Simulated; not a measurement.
Given this structure:

```cif
data_structure
_symmetry_space_group_name_H-M 'P 1'
_symmetry_Int_Tables_number 1
_cell_length_a 6.3957
_cell_length_b 3.7413
_cell_length_c 9.1332
_cell_angle_alpha 90.000
_cell_angle_beta 104.411
_cell_angle_gamma 90.000
_cell_volume 211.66
loop_
_atom_site_label
_atom_site_type_symbol
_atom_site_fract_x
_atom_site_fract_y
_atom_site_fract_z
_atom_site_occupancy
Na1 Na 0.00000 0.00000 0.00000 1
Na2 Na 0.22599 0.00000 0.66667 1
Na3 Na 0.27401 0.50000 0.33333 1
Na4 Na 0.50000 0.50000 0.00000 1
Na5 Na 0.72599 0.50000 0.66667 1
Na6 Na 0.77401 0.00000 0.33333 1
```

### Interpret the file: composition, symmetry and coordination.

The element is sodium. It is base-centred monoclinic, space group C2/m (No. 12). The cell holds six atoms. Na bonds to twelve Na at 3.63 to 3.74 Å. The bonds build a three-dimensional framework.

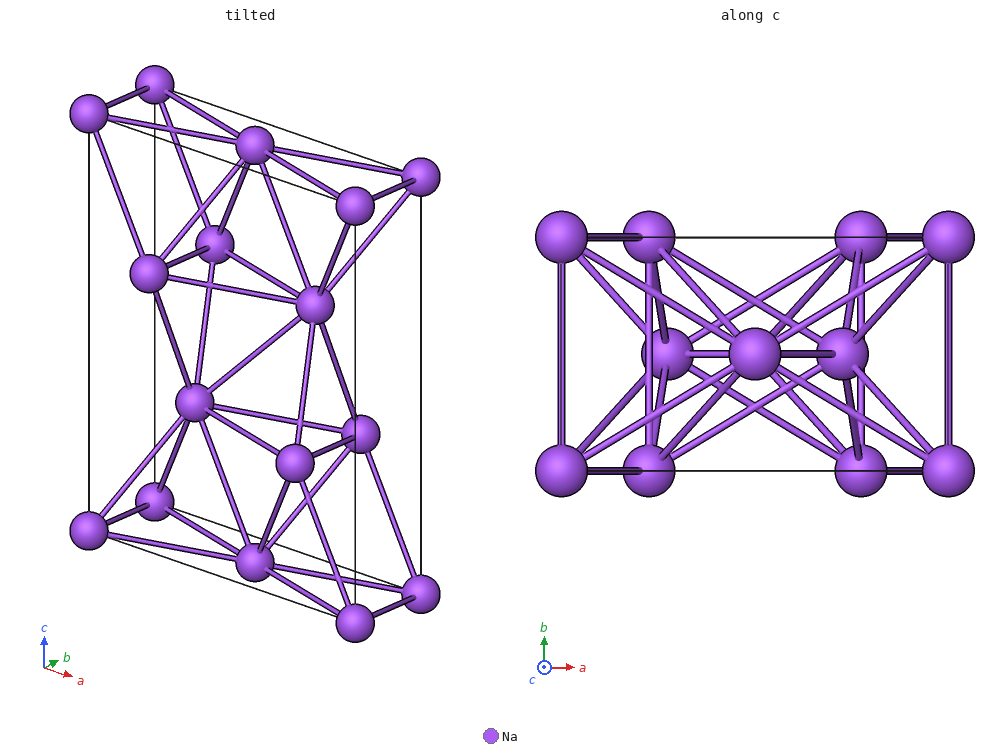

We look at a ball-and-stick model of the crystal slightly off an axis and along the c axis. Lines trace the edges of the conventional unit cell. Colours: sodium purple.

The structure comes from a structure listed in the Materials Project. Later steps of the study changed the cell or its atoms. The atoms were relaxed in a fixed cell with DFT PBEsol, scalar-relativistic, plane waves, PAW.

Run time: the PBEsol relaxation behind this (6 atoms in its input) needed 52 s (wall time) on one thread (processor not recorded). The program was a development build.
